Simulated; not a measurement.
**C: nudged elastic band (part 3 of 3)**

The same run, continued: C (defect cell, 33 atoms in the cell); DFT PBE+D3(BJ), scalar-relativistic, plane waves, PAW, no spin polarisation; cutoff 420 eV, 2×2×2 k-mesh, Gaussian smearing of 0.02 eV. The structure derives from a Materials Project entry. It belongs to a series of runs on one base structure; here: climbing-image band for the jump of C by 1.36 A.

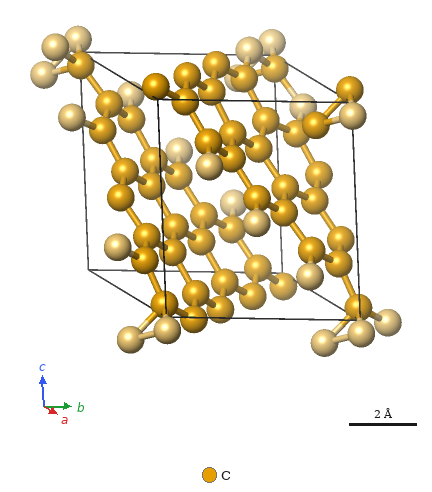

Fig. 1: The structure as given in the input (ball-and-stick view of the cell of the calculation, seen slightly off an axis; neighbours outside the cell are drawn fainter).

### The last band as extended XYZ (Å, eV, eV/Å)
```
33
Lattice="5.6710 0.0000 -3.4027 -2.8677 -4.9298 -3.3595 -2.8677 4.9298 -3.3595" Properties=species:S:1:pos:R:3:forces:R:3 image=0 energy=-8278.36151
C     0.6914    2.4585   -3.4000   -0.0018   0.0017  -0.0012
C    -0.0582   -1.2256   -6.5957    0.0023   0.0002   0.0000
C     2.0873    0.0094   -6.6412   -0.0069  -0.0008   0.0010
C     0.6946   -0.0015   -3.3766   -0.0006   0.0023   0.0007
C    -1.4413    1.2252   -3.3831    0.0038   0.0022  -0.0001
C     2.8157    1.2505   -3.4375    0.0018  -0.0008  -0.0003
C     2.0663   -2.4428   -6.8014   -0.0016  -0.0064  -0.0007
C     0.6917   -2.4577   -3.3548    0.0003   0.0025  -0.0012
C    -1.4473   -1.2284   -3.3696    0.0033   0.0016   0.0001
C     2.8235   -1.2334   -3.3582    0.0004   0.0032  -0.0004
C     4.9297    0.0340   -3.3052   -0.0070  -0.0084   0.0008
C    -2.1795    0.0029   -6.6713   -0.0017  -0.0008   0.0001
C    -1.4220   -3.6590   -3.5252   -0.0018  -0.0038   0.0053
C    -0.0550    1.2419   -6.5232   -0.0014  -0.0014  -0.0029
C     2.0843    2.4697   -6.7202    0.0018   0.0053  -0.0011
C    -1.4100    3.6427   -3.5760    0.0009  -0.0031   0.0026
C    -0.7606   -2.4520   -6.7120    0.0010   0.0005  -0.0004
C     1.3698   -1.2190   -6.6615   -0.0042   0.0051   0.0019
C    -2.1615    0.0001   -3.3220    0.0051  -0.0009  -0.0007
C     2.1095    0.0029   -3.3969   -0.0014  -0.0009   0.0003
C    -0.0210    1.2295   -3.4022   -0.0013  -0.0015   0.0015
C     1.3451   -3.6461   -6.8479    0.0021   0.0052   0.0044
C    -2.1571   -2.4590   -3.4293    0.0016  -0.0008  -0.0013
C    -0.7561    2.4669   -6.6412    0.0006  -0.0041   0.0000
C    -0.0228   -1.2298   -3.3755   -0.0009  -0.0005   0.0010
C     1.3653    3.6806   -6.7334    0.0007  -0.0002  -0.0010
C    -4.9595   -0.0222   -6.7953    0.0079   0.0097  -0.0105
C    -0.7783    0.0075   -6.5016    0.0053   0.0007  -0.0034
C    -2.8811    1.2462   -6.7667   -0.0015  -0.0015  -0.0009
C     1.3750    1.2421   -6.6032   -0.0032  -0.0067  -0.0018
C    -2.1435    2.4552   -3.4427    0.0037   0.0012   0.0014
C    -2.8786   -1.2460   -6.8180   -0.0025  -0.0022   0.0017
C     0.1378    0.0928   -8.8343   -0.0048   0.0034   0.0052
33
Lattice="5.6710 0.0000 -3.4027 -2.8677 -4.9298 -3.3595 -2.8677 4.9298 -3.3595" Properties=species:S:1:pos:R:3:forces:R:3 image=1 energy=-8278.20853
C     0.6894    2.4526   -3.3823    0.0111  -0.0054  -0.0182
C    -0.0581   -1.2297   -6.6399   -0.0208   0.0462   0.0114
C     2.0878    0.0090   -6.6505   -0.0172   0.0424   0.0132
C     0.6929   -0.0092   -3.3660    0.0162   0.0047  -0.0020
C    -1.4420    1.2225   -3.3662    0.0140   0.0004  -0.0027
C     2.8173    1.2420   -3.4418   -0.0133   0.0472  -0.0752
C     2.0600   -2.4371   -6.8610   -0.0409   0.0424  -0.0386
C     0.6891   -2.4656   -3.3372    0.0173   0.0098  -0.0021
C    -1.4522   -1.2334   -3.3904    0.0035   0.0122   0.0273
C     2.8285   -1.2341   -3.3373    0.0151   0.0074   0.0383
C     4.9445    0.0405   -3.3834    0.0353   0.1233   0.4096
C    -2.1817   -0.0006   -6.6757    0.0124   0.0157   0.0628
C    -1.4354   -3.6669   -3.5043    0.0405   0.0333  -0.0854
C    -0.0534    1.2429   -6.5065    0.0232   0.0055   0.0897
C     2.0859    2.4705   -6.6927   -0.0018   0.0345   0.0804
C    -1.4123    3.6366   -3.5396    0.0654  -0.0756  -0.1298
C    -0.7599   -2.4575   -6.7217   -0.0012   0.0178  -0.0253
C     1.3693   -1.2239   -6.7013   -0.0272   0.0577  -0.0485
C    -2.1671   -0.0020   -3.3297   -0.0035  -0.0032   0.0140
C     2.1088   -0.0031   -3.3881    0.0140   0.0240  -0.0117
C    -0.0232    1.2253   -3.3845    0.0108  -0.0052  -0.0117
C     1.3486   -3.6580   -6.8907   -0.0248   0.0971  -0.0904
C    -2.1685   -2.4556   -3.4656    0.0139  -0.0062   0.0209
C    -0.7548    2.4641   -6.6147    0.0199   0.0205   0.0153
C    -0.0257   -1.2368   -3.3724    0.0085   0.0105   0.0050
C     1.3750    3.6958   -6.7111    0.0333   0.0189   0.1814
C    -4.9748   -0.0380   -6.7924    0.1126  -0.0115  -0.0381
C    -0.7750    0.0047   -6.5446   -0.0202   0.0353   0.1211
C    -2.8866    1.2389   -6.7372    0.0022   0.0434   0.0094
C     1.3764    1.2457   -6.5758   -0.0204   0.0322   0.0499
C    -2.1463    2.4511   -3.4161    0.0296  -0.0126  -0.0297
C    -2.8846   -1.2520   -6.7941    0.0408  -0.0201  -0.0544
C     0.2536    0.3243   -8.8282   -0.3483  -0.6427  -0.4861
33
Lattice="5.6710 0.0000 -3.4027 -2.8677 -4.9298 -3.3595 -2.8677 4.9298 -3.3595" Properties=species:S:1:pos:R:3:forces:R:3 image=2 energy=-8277.76305
C     0.6864    2.4577   -3.3774   -0.0066  -0.0146  -0.0069
C    -0.0516   -1.2380   -6.6437   -0.0581   0.0822  -0.0103
C     2.0951    0.0015   -6.6548   -0.0453   0.0891  -0.0113
C     0.6902   -0.0081   -3.3664    0.0003  -0.0019   0.0108
C    -1.4430    1.2283   -3.3666    0.0111  -0.0032  -0.0073
C     2.8214    1.2332   -3.4202   -0.0332   0.0382  -0.0238
C     2.0730   -2.4414   -6.8497   -0.0570   0.1033  -0.1010
C     0.6864   -2.4682   -3.3372   -0.0145  -0.0243  -0.0106
C    -1.4507   -1.2333   -3.3989   -0.0198   0.0517  -0.0236
C     2.8234   -1.2347   -3.3480    0.0147   0.0062  -0.0104
C     4.9368    0.0086   -3.5082   -0.0959   0.1225   0.2192
C    -2.1811   -0.0005   -6.6943    0.0191   0.0484   0.1240
C    -1.4478   -3.6776   -3.4758   -0.0714   0.1392   0.2187
C    -0.0533    1.2441   -6.5336   -0.0009   0.0133   0.4076
C     2.0874    2.4640   -6.7162   -0.0495   0.0105   0.1243
C    -1.4284    3.6607   -3.4964    0.0922  -0.1749  -0.0751
C    -0.7570   -2.4611   -6.7152   -0.0132   0.0337  -0.0122
C     1.3801   -1.2391   -6.6882   -0.0605   0.0916  -0.1052
C    -2.1645    0.0004   -3.3343   -0.0247   0.0291  -0.0120
C     2.1092   -0.0032   -3.3854    0.0101   0.0124  -0.0080
C    -0.0247    1.2305   -3.3821    0.0093  -0.0173   0.0033
C     1.3629   -3.6841   -6.8637   -0.0240   0.0974  -0.0398
C    -2.1669   -2.4479   -3.4722   -0.0602   0.0749  -0.0381
C    -0.7582    2.4646   -6.6198    0.0448  -0.0658   0.0236
C    -0.0238   -1.2344   -3.3747   -0.0069  -0.0019  -0.0083
C     1.3706    3.6935   -6.7626   -0.0210   0.0049   0.1458
C    -5.0142   -0.0249   -6.7901    0.0397  -0.0565   0.7540
C    -0.7694   -0.0001   -6.5799   -0.0458   0.0806   0.2144
C    -2.8873    1.2349   -6.7412   -0.0009   0.0311   0.1477
C     1.3820    1.2421   -6.5912   -0.0448   0.0853   0.2154
C    -2.1507    2.4576   -3.4084    0.0436  -0.0156  -0.0408
C    -2.8927   -1.2450   -6.7786   -0.0004  -0.0428  -0.0387
C     0.3580    0.5094   -8.6880    0.4696  -0.8265  -2.0256
33
Lattice="5.6710 0.0000 -3.4027 -2.8677 -4.9298 -3.3595 -2.8677 4.9298 -3.3595" Properties=species:S:1:pos:R:3:forces:R:3 image=3 energy=-8277.21529
C     0.6886    2.4629   -3.3771    0.0000   0.0008   0.0003
C    -0.0424   -1.2441   -6.6429   -0.0029   0.0002  -0.0007
C     2.1024   -0.0057   -6.6541   -0.0028  -0.0003   0.0008
C     0.6922   -0.0039   -3.3683    0.0023   0.0019   0.0000
C    -1.4421    1.2328   -3.3664    0.0001  -0.0003  -0.0001
C     2.8275    1.2317   -3.4178   -0.0004   0.0011  -0.0002
C     2.0825   -2.4499   -6.8377   -0.0009   0.0013   0.0000
C     0.6903   -2.4623   -3.3365   -0.0005  -0.0004  -0.0004
C    -1.4458   -1.2354   -3.3966    0.0021   0.0027   0.0007
C     2.8228   -1.2311   -3.3473   -0.0019   0.0000   0.0005
C     4.9495   -0.0026   -3.5354   -0.0016   0.0013   0.0019
C    -2.1810   -0.0019   -6.7103    0.0012   0.0014   0.0005
C    -1.4384   -3.6906   -3.5034   -0.0025   0.0008   0.0007
C    -0.0507    1.2470   -6.5848   -0.0009   0.0026   0.0044
C     2.0950    2.4669   -6.7321   -0.0005   0.0018  -0.0004
C    -1.4381    3.6849   -3.4873    0.0013  -0.0002   0.0010
C    -0.7534   -2.4620   -6.7143   -0.0021  -0.0027  -0.0007
C     1.3893   -1.2475   -6.6758    0.0009  -0.0013   0.0000
C    -2.1590    0.0007   -3.3335    0.0004  -0.0011   0.0002
C     2.1106   -0.0004   -3.3849   -0.0001   0.0003   0.0001
C    -0.0237    1.2363   -3.3830   -0.0023  -0.0019   0.0000
C     1.3694   -3.6917   -6.8594    0.0028   0.0003  -0.0008
C    -2.1568   -2.4533   -3.4680    0.0029  -0.0002   0.0007
C    -0.7611    2.4774   -6.6236   -0.0013   0.0002  -0.0010
C    -0.0200   -1.2305   -3.3742    0.0000  -0.0008  -0.0003
C     1.3767    3.6954   -6.7814    0.0005  -0.0018   0.0004
C    -5.0163   -0.0146   -6.8855    0.0009  -0.0025  -0.0044
C    -0.7609   -0.0068   -6.6074    0.0025  -0.0008  -0.0007
C    -2.8859    1.2344   -6.7600   -0.0012  -0.0014  -0.0005
C     1.3900    1.2350   -6.6186    0.0016  -0.0013  -0.0019
C    -2.1543    2.4636   -3.4040    0.0019   0.0000  -0.0005
C    -2.8895   -1.2351   -6.7743    0.0005   0.0004   0.0004
C     0.3020    0.6162   -8.4365    0.0000   0.0000   0.0000
33
Lattice="5.6710 0.0000 -3.4027 -2.8677 -4.9298 -3.3595 -2.8677 4.9298 -3.3595" Properties=species:S:1:pos:R:3:forces:R:3 image=4 energy=-8277.76306
C     0.6924    2.4669   -3.3767    0.0069   0.0019   0.0083
C    -0.0323   -1.2495   -6.6386    0.0602  -0.0749   0.0381
C     2.1088   -0.0133   -6.6498    0.0240  -0.0974   0.0398
C     0.6932    0.0020   -3.3693   -0.0093   0.0173  -0.0033
C    -1.4407    1.2356   -3.3659   -0.0101  -0.0124   0.0080
C     2.8330    1.2320   -3.4170    0.0247  -0.0291   0.0120
C     2.0917   -2.4583   -6.8254    0.0605  -0.0916   0.1052
C     0.6935   -2.4524   -3.3322    0.0004   0.0428   0.0387
C    -1.4422   -1.2363   -3.3956    0.0132  -0.0337   0.0122
C     2.8193   -1.2251   -3.3430   -0.0436   0.0156   0.0408
C     4.9575   -0.0097   -3.5628    0.0448  -0.0853  -0.2154
C    -2.1796   -0.0024   -6.7292    0.0009  -0.0311  -0.1477
C    -1.4298   -3.6973   -3.5310    0.0458  -0.0806  -0.2144
C    -0.0528    1.2574   -6.6802   -0.0397   0.0565  -0.7540
C     2.1012    2.4688   -6.7509    0.0210  -0.0049  -0.1458
C    -1.4410    3.6977   -3.4910   -0.0448   0.0658  -0.0236
C    -0.7485   -2.4640   -6.7120    0.0198  -0.0517   0.0236
C     1.3987   -1.2560   -6.6638    0.0570  -0.1033   0.1010
C    -2.1529   -0.0007   -3.3311    0.0332  -0.0382   0.0238
C     2.1115    0.0042   -3.3848   -0.0111   0.0032   0.0073
C    -0.0217    1.2405   -3.3850   -0.0003   0.0019  -0.0108
C     1.3767   -3.6989   -6.8587    0.0453  -0.0891   0.0113
C    -2.1477   -2.4594   -3.4672    0.0581  -0.0822   0.0103
C    -0.7708    2.5016   -6.6144   -0.0922   0.1749   0.0751
C    -0.0179   -1.2252   -3.3740    0.0066   0.0146   0.0069
C     1.3843    3.6983   -6.7973    0.0495  -0.0105  -0.1243
C    -5.0137   -0.0117   -6.9368    0.0009  -0.0133  -0.4076
C    -0.7514   -0.0198   -6.6351    0.0714  -0.1392  -0.2188
C    -2.8859    1.2330   -6.7760   -0.0191  -0.0484  -0.1240
C     1.4027    1.2239   -6.6458    0.0959  -0.1225  -0.2192
C    -2.1549    2.4672   -3.4033   -0.0147  -0.0062   0.0104
C    -2.8856   -1.2292   -6.7736    0.0145   0.0243   0.0106
C     0.2460    0.7231   -8.1850   -0.4696   0.8265   2.0256
33
Lattice="5.6710 0.0000 -3.4027 -2.8677 -4.9298 -3.3595 -2.8677 4.9298 -3.3595" Properties=species:S:1:pos:R:3:forces:R:3 image=5 energy=-8278.20853
C     0.6942    2.4693   -3.3790   -0.0085  -0.0105  -0.0050
C    -0.0307   -1.2418   -6.6452   -0.0139   0.0062  -0.0209
C     2.1231   -0.0394   -6.6229    0.0248  -0.0971   0.0904
C     0.6918    0.0072   -3.3668   -0.0108   0.0052   0.0117
C    -1.4403    1.2356   -3.3633   -0.0140  -0.0240   0.0117
C     2.8357    1.2344   -3.4217    0.0035   0.0032  -0.0140
C     2.1024   -2.4734   -6.8122    0.0272  -0.0577   0.0485
C     0.6854   -2.4454   -3.3168   -0.0408   0.0201   0.0544
C    -1.4393   -1.2399   -3.3891    0.0012  -0.0178   0.0253
C     2.8148   -1.2186   -3.3353   -0.0296   0.0126   0.0297
C     4.9630   -0.0132   -3.5782    0.0204  -0.0322  -0.0499
C    -2.1803   -0.0065   -6.7332   -0.0022  -0.0434  -0.0094
C    -1.4242   -3.7021   -3.5663    0.0202  -0.0353  -0.1211
C    -0.0921    1.2705   -6.6779   -0.1126   0.0115   0.0381
C     2.0968    2.4665   -6.8024   -0.0333  -0.0189  -0.1814
C    -1.4444    3.6982   -3.4961   -0.0199  -0.0205  -0.0153
C    -0.7470   -2.4640   -6.7204   -0.0035  -0.0122  -0.0273
C     1.4118   -1.2602   -6.6525    0.0409  -0.0424   0.0386
C    -2.1488   -0.0095   -3.3096    0.0133  -0.0472   0.0752
C     2.1105    0.0100   -3.3852   -0.0140  -0.0004   0.0027
C    -0.0244    1.2416   -3.3853   -0.0162  -0.0047   0.0020
C     1.3840   -3.7064   -6.8630    0.0172  -0.0424  -0.0132
C    -2.1412   -2.4677   -3.4709    0.0208  -0.0462  -0.0114
C    -0.7869    2.5257   -6.5713   -0.0654   0.0756   0.1298
C    -0.0209   -1.2201   -3.3691   -0.0111   0.0054   0.0182
C     1.3858    3.6918   -6.8208    0.0019  -0.0345  -0.0804
C    -5.0136   -0.0104   -6.9638   -0.0232  -0.0055  -0.0897
C    -0.7638   -0.0304   -6.6065   -0.0405  -0.0333   0.0854
C    -2.8852    1.2330   -6.7946   -0.0124  -0.0157  -0.0628
C     1.3950    1.1920   -6.7706   -0.0353  -0.1233  -0.4096
C    -2.1599    2.4666   -3.4141   -0.0151  -0.0074  -0.0383
C    -2.8883   -1.2318   -6.7737   -0.0173  -0.0098   0.0021
C     0.3504    0.9081   -8.0448    0.3483   0.6427   0.4861
33
Lattice="5.6710 0.0000 -3.4027 -2.8677 -4.9298 -3.3595 -2.8677 4.9298 -3.3595" Properties=species:S:1:pos:R:3:forces:R:3 image=6 energy=-8278.36151
C     0.6913    2.4622   -3.3759    0.0009   0.0005  -0.0010
C    -0.0421   -1.2384   -6.6815   -0.0016   0.0008   0.0013
C     2.1266   -0.0513   -6.6656   -0.0021  -0.0052  -0.0044
C     0.6895    0.0030   -3.3492    0.0013   0.0015  -0.0015
C    -1.4409    1.2295   -3.3545    0.0014   0.0009  -0.0003
C     2.8300    1.2323   -3.4293   -0.0051   0.0009   0.0007
C     2.1020   -2.4784   -6.8520    0.0042  -0.0051  -0.0019
C     0.6794   -2.4514   -3.2928    0.0025   0.0022  -0.0017
C    -1.4386   -1.2454   -3.3989   -0.0010  -0.0005   0.0004
C     2.8120   -1.2227   -3.3086   -0.0037  -0.0012  -0.0014
C     4.9645   -0.0097   -3.5508    0.0032   0.0067   0.0018
C    -2.1858   -0.0138   -6.7036    0.0015   0.0015   0.0009
C    -1.4210   -3.7049   -3.6093   -0.0053  -0.0007   0.0034
C    -0.1075    1.2547   -6.6750   -0.0078  -0.0097   0.0105
C     2.1064    2.4817   -6.7801   -0.0007   0.0002   0.0010
C    -1.4431    3.6954   -3.4696   -0.0006   0.0041   0.0000
C    -0.7519   -2.4689   -6.7412   -0.0033  -0.0016  -0.0001
C     1.4055   -1.2545   -6.7121    0.0015   0.0064   0.0007
C    -2.1472   -0.0180   -3.3139   -0.0018   0.0008   0.0003
C     2.1098    0.0072   -3.3682   -0.0038  -0.0022   0.0001
C    -0.0261    1.2340   -3.3747    0.0006  -0.0023  -0.0007
C     1.3844   -3.7068   -6.8723    0.0069   0.0008  -0.0010
C    -2.1410   -2.4718   -3.5152   -0.0023  -0.0002   0.0000
C    -0.7892    2.5196   -6.5348   -0.0009   0.0031  -0.0026
C    -0.0229   -1.2261   -3.3514    0.0018  -0.0017   0.0012
C     1.3875    3.6926   -6.7933   -0.0018  -0.0053   0.0011
C    -5.0120   -0.0094   -6.9472    0.0014   0.0014   0.0029
C    -0.7772   -0.0384   -6.5857    0.0018   0.0038  -0.0053
C    -2.8874    1.2296   -6.7991    0.0017   0.0008  -0.0001
C     1.4098    1.1984   -6.8488    0.0070   0.0084  -0.0008
C    -2.1549    2.4658   -3.3932   -0.0004  -0.0032   0.0004
C    -2.8909   -1.2397   -6.7560   -0.0003  -0.0025   0.0012
C     0.4662    1.1397   -8.0387    0.0048  -0.0033  -0.0052
```

### Key numbers

- outcome: converged
- highest image above the start: 1.146 eV
- highest image above the end: 1.146 eV
- electrons treated: 132
- hardware: 4 threads of Arm Neoverse V1, 24 GiB of memory available, shared host
- wall time: 3.4 min (CPU time 9 min)
- peak memory: 1.3 GiB

### Notes

Whether the highest image is a saddle point, and of what order, was not checked.
